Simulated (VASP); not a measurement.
**Run report: MgTe, optical-spectrum calculation (part 1 of 3)**

System: MgTe (P6₃mc, 4 atoms in the cell).
Method: Kohn-Sham DFT of a periodic cell, PBEsol, VASP PAW PBE potentials, recommended, no spin polarisation (VASP 6.6.1).

The structure derives from an entry of the Crystallography Open Database.

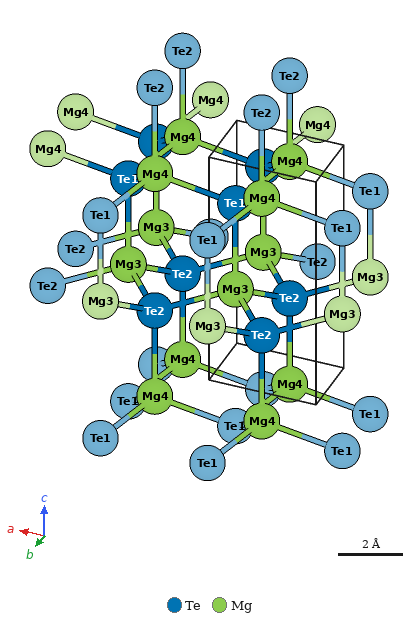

Figure 1. The structure (ball-and-stick view of the cell of the calculation, repeated 2 × 2 × 1, seen at an oblique angle; neighbours outside the cell are drawn fainter; atoms are numbered from 1 in the order of the input).

## Summary

```json
{"quantity": "outcome", "value": "converged"}
{"quantity": "space group (tolerance 0.01 Å)", "value": "P6₃mc (186)"}
{"quantity": "electrons treated", "value": "16"}
{"quantity": "free energy", "value": "−13.7646 eV"}
{"quantity": "Fermi energy of the self-consistent step", "value": "2.306 eV"}
{"quantity": "gap on the k-point mesh", "value": "2.44 eV"}
{"quantity": "pressure", "value": "1.22 GPa"}
{"quantity": "largest force (length of the vector)", "value": "0.227 eV/Å"}
{"quantity": "hardware", "value": "1 thread of Intel Xeon (Sapphire Rapids), 128 GiB of memory available, shared host"}
```

## INCAR
```
ALGO     = Fast           # electronic algorithm
CSHIFT   = 0.05         
EDIFF    = 1E-6           # SCF threshold, eV
ENCUT    = 520            # plane-wave cutoff, eV
GGA      = PS             # functional
ISIF     = 2              # what is computed and relaxed
ISMEAR   = 0              # smearing method
LASPH    = T              # aspherical terms in the spheres
LCHARG   = F              # write CHGCAR
LOPTICS  = T              # frequency-dependent dielectric function
LREAL    = F              # projectors in reciprocal space
LWAVE    = F              # write WAVECAR
NBANDS   = 40             # bands
NEDOS    = 1000           # points of the DOS
NELM     = 60             # most SCF steps
PREC     = Accurate       # precision mode
SIGMA    = 0.02           # smearing width, eV
```

## KPOINTS
```
k-points
0
Gamma
  7 7 4
```

## POSCAR
```
MgTe
1.0
    4.5200000000      0.0000000000      0.0000000000
   -2.2600000000      3.9144348251      0.0000000000
    0.0000000000      0.0000000000      7.3300000000
Te Mg
2 2
Direct
    0.6666666667      0.3333333333      0.8850000000
    0.3333333333      0.6666666667      0.3850000000
    0.6666666667      0.3333333333      0.5000000000
    0.3333333333      0.6666666667      0.0000000000
```

Command:
```bash
cat potpaw_PBE.64/Te/POTCAR potpaw_PBE.64/Mg/POTCAR > POTCAR
mpirun -np 1 vasp_std > vasp.out
```

## OSZICAR
```
N       E                     dE             d eps       ncg     rms          rms(c)
DAV:   1     0.478424575424E+02    0.47842E+02   -0.44230E+03  1920   0.304E+02
DAV:   2    -0.106930776340E+02   -0.58536E+02   -0.53846E+02  2368   0.652E+01
DAV:   3    -0.141288485691E+02   -0.34358E+01   -0.33923E+01  2432   0.146E+01
DAV:   4    -0.141793535397E+02   -0.50505E-01   -0.50492E-01  2320   0.188E+00
DAV:   5    -0.141804616350E+02   -0.11081E-02   -0.11081E-02  2360   0.272E-01    0.396E+00
RMM:   6    -0.138289536177E+02    0.35151E+00   -0.11623E-01  1932   0.613E-01    0.271E+00
RMM:   7    -0.137643763367E+02    0.64577E-01   -0.11683E-01  2050   0.661E-01    0.115E+00
RMM:   8    -0.137643136972E+02    0.62639E-04   -0.79553E-03  2060   0.241E-01    0.159E-01
RMM:   9    -0.137644460196E+02   -0.13232E-03   -0.16051E-03  2336   0.102E-01    0.126E-01
RMM:  10    -0.137644130509E+02    0.32969E-04   -0.19184E-04  2344   0.385E-02    0.177E-01
RMM:  11    -0.137645869282E+02   -0.17388E-03   -0.17241E-04  2215   0.319E-02    0.344E-02
RMM:  12    -0.137645871306E+02   -0.20247E-06   -0.16013E-05  2350   0.111E-02    0.221E-02
RMM:  13    -0.137645873958E+02   -0.26516E-06   -0.21095E-06  2333   0.425E-03
   1 F= -.13764587E+02 E0= -.13764587E+02  d E =-.234329E-17
 imaginary and real dielectric function
```

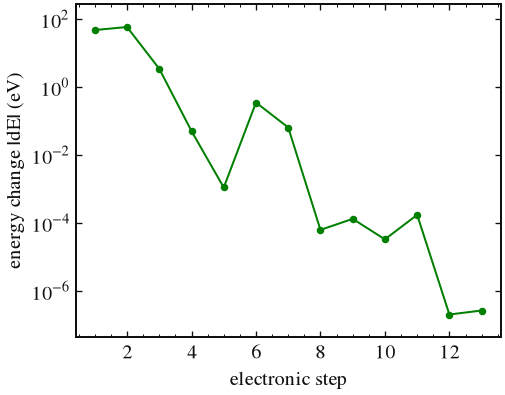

Figure 2. Convergence of the self-consistent field: energy change |dE| against the electronic step. It takes 13 electronic steps. The density is held fixed in the first few steps, and dE rises again when its update begins.

## Parts of OUTCAR
```
EDIFF = 1E-6
   ENCUT = 520
   GGA = PS
   ISIF = 2
   ISMEAR = 0
   LASPH = T
   LREAL = F
   NELM = 60
   PREC = Accurate

 ion  position               nearest neighbor table
   1  0.667  0.333  0.885-   4 2.74   4 2.74   4 2.74   3 2.82
   2  0.333  0.667  0.385-   3 2.74   3 2.74   3 2.74   4 2.82
   3  0.667  0.333  0.500-   2 2.74   2 2.74   2 2.74   1 2.82
   4  0.333  0.667  0.000-   1 2.74   1 2.74   1 2.74   2 2.82

  LATTYP: Found a hexagonal cell.
 ALAT       =     4.5200000000
 C/A-ratio  =     1.6216814159

  Lattice vectors:

 A1 = (   4.5200000000,   0.0000000000,   0.0000000000)
 A2 = (  -2.2600000000,   3.9144348251,   0.0000000000)
 A3 = (   0.0000000000,   0.0000000000,   7.3300000000)

Analysis of symmetry for initial positions (statically):
=====================================================================
 Subroutine PRICEL returns:
 Original cell was already a primitive cell.

 Routine SETGRP: Setting up the symmetry group for a
 hexagonal supercell.

 Subroutine GETGRP returns: Found 12 space group operations
 (whereof  6 operations were pure point group operations)
 out of a pool of 24 trial point group operations.

The static configuration has the point symmetry C_3v.
 The point group associated with its full space group is C_6v.

Analysis of symmetry for dynamics (positions and initial velocities):
=====================================================================
 Subroutine PRICEL returns:
 Original cell was already a primitive cell.

 Routine SETGRP: Setting up the symmetry group for a
 hexagonal supercell.

 Subroutine GETGRP returns: Found 12 space group operations
 (whereof  6 operations were pure point group operations)
 out of a pool of 24 trial point group operations.

The dynamic configuration has the point symmetry C_3v.
 The point group associated with its full space group is C_6v.

 Subroutine INISYM returns: Found 12 space group operations
 (whereof  6 operations are pure point group operations),
 and found     1 'primitive' translations

----------------------------------------------------------------------------------------

                                     Primitive cell

  volume of cell :     129.6915

  direct lattice vectors                    reciprocal lattice vectors
     4.520000000  0.000000000  0.000000000     0.221238938  0.127732360  0.000000000
    -2.260000000  3.914434825  0.000000000     0.000000000  0.255464721  0.000000000
     0.000000000  0.000000000  7.330000000     0.000000000  0.000000000  0.136425648

  length of vectors
     4.520000000  4.520000000  7.330000000     0.255464721  0.255464721  0.136425648

  position of ions in fractional coordinates (direct lattice)
     0.666666667  0.333333333  0.885000000
     0.333333333  0.666666667  0.385000000
     0.666666667  0.333333333  0.500000000
     0.333333333  0.666666667  0.000000000

  ion indices of the primitive-cell ions
   primitive index   ion index
                 1           1
                 2           2
                 3           3
                 4           4

----------------------------------------------------------------------------------------

 KPOINTS: k-points

Automatic generation of k-mesh.
 Grid dimensions read from file:
 generate k-points for:    7    7    4

 Generating k-lattice:

  Cartesian coordinates                     Fractional coordinates (reciprocal lattice)
     0.031605563  0.018247480  0.000000000     0.142857143  0.000000000  0.000000000
     0.000000000  0.036494960  0.000000000     0.000000000  0.142857143  0.000000000
     0.000000000  0.000000000  0.034106412     0.000000000  0.000000000  0.250000000

  Length of vectors
     0.036494960  0.036494960  0.034106412

  Shift w.r.t. Gamma in fractional coordinates (k-lattice)
     0.000000000  0.000000000  0.000000000

 Subroutine IBZKPT returns following result:
 ===========================================

 Found     24 irreducible k-points:

 Following reciprocal coordinates:
            Coordinates               Weight
  0.000000  0.000000  0.000000      1.000000
  0.142857  0.000000  0.000000      6.000000
  0.285714  0.000000  0.000000      6.000000
  0.428571  0.000000  0.000000      6.000000
  0.142857  0.142857  0.000000      6.000000
  0.285714  0.142857  0.000000     12.000000
  0.428571  0.142857  0.000000      6.000000
  0.285714  0.285714  0.000000      6.000000
  0.000000  0.000000  0.250000      2.000000
  0.142857  0.000000  0.250000     12.000000
  0.285714  0.000000  0.250000     12.000000
  0.428571  0.000000  0.250000     12.000000
  0.142857  0.142857  0.250000     12.000000
  0.285714  0.142857  0.250000     24.000000
  0.428571  0.142857  0.250000     12.000000
  0.285714  0.285714  0.250000     12.000000
  0.000000  0.000000  0.500000      1.000000
  0.142857  0.000000  0.500000      6.000000
  0.285714  0.000000  0.500000      6.000000
  0.428571  0.000000  0.500000      6.000000
  0.142857  0.142857  0.500000      6.000000
  0.285714  0.142857  0.500000     12.000000
  0.428571  0.142857  0.500000      6.000000
  0.285714  0.285714  0.500000      6.000000
   k-points           NKPTS =     24   k-points in BZ     NKDIM =     24   number of bands    NBANDS=     40
   number of dos      NEDOS =   1000   number of ions     NIONS =      4
   total plane-waves  NPLWV =  72576
   dimension x,y,z NGX =    36 NGY =   36 NGZ =   56
   dimension x,y,z NGXF=    72 NGYF=   72 NGZF=  112
   ions per type =               2   2
   NGX,Y,Z   is equivalent  to a cutoff of  13.24, 13.24, 12.70 a.u.
   NGXF,Y,Z  is equivalent  to a cutoff of  26.48, 26.48, 25.40 a.u.
 SYSTEM =  unknown system
   PREC   = accura    normal or accurate (medium, high low for compatibility)
   ISTART =      0    job   : 0-new  1-cont  2-samecut
   ICHARG =      2    charge: 1-file 2-atom 10-const
   ISPIN  =      1    spin polarized calculation?
   LNONCOLLINEAR =      F non collinear calculations
   LSORBIT =      F    spin-orbit coupling
   LASPH  =      T    aspherical Exc in radial PAW
   ENCUT  =  520.0 eV  38.22 Ry    6.18 a.u.   8.40  8.40 13.63*2*pi/ulx,y,z
   NELM   =     60;   NELMIN=  2; NELMDL= -5     # of ELM steps
   EDIFF  = 0.1E-05   stopping-criterion for ELM
   LREAL  =      F    real-space projection
   EDIFFG = 0.1E-04   stopping-criterion for IOM
   NSW    =      0    number of steps for IOM
   IBRION =     -1    ionic relax: 0-MD 1-quasi-New 2-CG
   NFREE  =      0    steps in history (QN), initial steepest desc. (CG)
   ISIF   =      2    stress and relaxation
   ISYM   =      2    0-nonsym 1-usesym 2-fastsym
   POTIM  = 0.5000    time-step for ionic-motion
   TEBEG  =    0.0;   TEEND  =   0.0 temperature during run
   PSTRESS=    0.0 pullay stress
   NELECT =      16.0000    total number of electrons
   NUPDOWN=      -1.0000    fix difference up-down
   EMIN   =  10.00;   EMAX   =-10.00  energy-range for DOS
   EFERMI =   0.00;   METHOD = LEGACY
   ISMEAR =     0;   SIGMA  =   0.02  broadening in eV -4-tet -1-fermi 0-gaus
   EFERMI_NEDOS =   21; number of points for ismear=-14 and -15
   IALGO  =     68    algorithm
   IMIX   =      4    mixing-type and parameters
     AMIX     =   0.40;   BMIX     =  1.00
     AMIX_MAG =   1.60;   BMIX_MAG =  1.00
  volume/ion in A,a.u.               =      32.42       218.80
  Fermi-wavevector in a.u.,A,eV,Ry     =   0.814975  1.540080  9.036777  0.664184
  Thomas-Fermi vector in A             =   1.924979
   LORBIT       =      0    0 simple, 1 ext, 2 COOP (PROOUT), +10 PAW based schemes
   GGA     = PS    functional components
   LHFCALC =     F    Hartree Fock is set to
   AEXX    =    0.0000 exact exchange contribution
   IVDW    =     0    specifies the selected vdW correction
   LEPSILON=     F    determine dielectric tensor
   LRPA    =     F    only Hartree local field effects (RPA)
 non-spin polarized calculation
 RMM-DIIS sequential band-by-band and
 Gauss-broadening in eV      SIGMA  =   0.02
  energy-cutoff  :      520.00
  volume of cell :      129.69
 maximum number of plane-waves:      3532
 NGX is ok and might be reduce to    36
   NGX = 17   NGY = 17   NGZ = 27

 number of electron      16.0000000 magnetization

 Free energy of the ion-electron system (eV)
  ---------------------------------------------------
  ext. energy  EPLUGINS =         0.00000000
  ---------------------------------------------------
  free energy    TOTEN  =       -13.76458740 eV

  energy without entropy =      -13.76458740  energy(sigma->0) =      -13.76458740

 E-fermi :   2.3056     XC(G=0):  -8.1432     alpha+bet : -8.1646

 val. band max:        2.1945793836   @ k =   0.0000   0.0000   0.0000
 cond. band min:       4.6298883422   @ k =   0.0000   0.0000   0.0000
 fundamental gap:      2.4353089586
 Fermi energy:         2.3056333772

 k-point     1 :       0.0000    0.0000    0.0000
  band No.  band energies     occupation
      1      -8.2931      2.00000
      2      -7.6350      2.00000
      3      -1.2534      2.00000
      4       1.5365      2.00000
      5       1.5365      2.00000
      6       2.0431      2.00000
      7       2.0431      2.00000
      8       2.1946      2.00000
      9       4.6299      0.00000
     10       5.0275      0.00000
     11       7.3460      0.00000
     12       7.3460      0.00000
     13       7.7689      0.00000
     14       8.3197      0.00000
     15       8.3197      0.00000
     16       9.3457      0.00000
     17       9.3457      0.00000
     18      10.1326      0.00000
     19      10.3463      0.00000
     20      11.1537      0.00000

 k-point     2 :       0.1429    0.0000    0.0000
  band No.  band energies     occupation
      1      -8.1995      2.00000
      2      -7.5826      2.00000
      3      -1.1176      2.00000
      4       0.8218      2.00000
      5       1.2689      2.00000
      6       1.3462      2.00000
      7       1.9639      2.00000
      8       2.0920      2.00000
      9       5.3956      0.00000
     10       5.6794      0.00000
     11       7.0487      0.00000
     12       7.6785      0.00000
     13       7.7490      0.00000
     14       8.2475      0.00000
     15       8.4382      0.00000
     16       8.7763      0.00000
     17       9.0847      0.00000
     18       9.6389      0.00000
     19      11.3671      0.00000
     20      11.6245      0.00000

 k-point     3 :       0.2857    0.0000    0.0000
  band No.  band energies     occupation
      1      -7.9578      2.00000
      2      -7.4727      2.00000
      3      -0.8116      2.00000
      4      -0.1981      2.00000
      5       0.1667      2.00000
      6       1.0089      2.00000
      7       1.7435      2.00000
      8       1.7631      2.00000
      9       5.5465      0.00000
     10       6.0525      0.00000
     11       6.8878      0.00000
     12       7.8623      0.00000
     13       7.8658      0.00000
     14       8.4287      0.00000
     15       8.9837      0.00000
     16       9.5200      0.00000
     17       9.7347      0.00000
     18      10.1693      0.00000
     19      11.1215      0.00000
     20      12.2069      0.00000

 k-point     4 :       0.4286    0.0000    0.0000
  band No.  band energies     occupation
      1      -7.7018      2.00000
      2      -7.4189      2.00000
      3      -1.0792      2.00000
      4      -0.5807      2.00000
      5      -0.0319      2.00000
      6       0.7883      2.00000
      7       1.2212      2.00000
      8       1.6044      2.00000
      9       5.1796      0.00000
     10       5.9673      0.00000
     11       6.4299      0.00000
     12       7.6620      0.00000
     13       8.4706      0.00000
     14       9.0744      0.00000
     15       9.3535      0.00000
     16      10.3192      0.00000
     17      11.2411      0.00000
     18      11.7351      0.00000
     19      11.8049      0.00000
     20      12.0110      0.00000

 k-point     5 :       0.1429    0.1429    0.0000
  band No.  band energies     occupation
      1      -8.0309      2.00000
      2      -7.5011      2.00000
      3      -0.8790      2.00000
      4       0.1794      2.00000
      5       0.3248      2.00000
      6       1.0717      2.00000
      7       1.6529      2.00000
      8       1.8711      2.00000
      9       6.2024      0.00000
     10       6.3668      0.00000
     11       6.7357      0.00000
     12       7.2186      0.00000
     13       7.7280      0.00000
     14       8.1008      0.00000
     15       8.6465      0.00000
     16       9.1598      0.00000
     17       9.9212      0.00000
     18      10.0103      0.00000
     19      11.6956      0.00000
     20      11.7598      0.00000

 [... the levels of 18 k-points are left out ...]

 k-point    24 :       0.2857    0.2857    0.5000
  band No.  band energies     occupation
      1      -7.4927      2.00000
      2      -7.4927      2.00000
      3      -1.0146      2.00000
      4      -1.0146      2.00000
      5       0.1401      2.00000
      6       0.1401      2.00000
      7       1.4613      2.00000
      8       1.4613      2.00000
      9       5.9573      0.00000
     10       5.9573      0.00000
     11       7.2756      0.00000
     12       7.2756      0.00000
     13       8.4269      0.00000
     14       8.4269      0.00000
     15       8.9922      0.00000
     16       8.9922      0.00000
     17      10.9924      0.00000
     18      10.9924      0.00000
     19      12.8003      0.00000
     20      12.8003      0.00000
 [bands above 20 left out]

------------------------ aborting loop because EDIFF is reached ----------------------------------------

  FORCE on cell =-STRESS in cart. coord.  units (eV):
  Direction    XX          YY          ZZ          XY          YZ          ZX
  --------------------------------------------------------------------------------------
  -------------------------------------------------------------------------------------
  Total        1.3610014      1.3610014      0.2474178      0.0000000      0.0000000      0.0000000
  in kB       16.8134822     16.8134822      3.0565396      0.0000000      0.0000000      0.0000000
  external PRESSURE =      12.2278347 kB  Pullay stress =       0.0000000 kB

 VOLUME and BASIS-vectors are now :
```
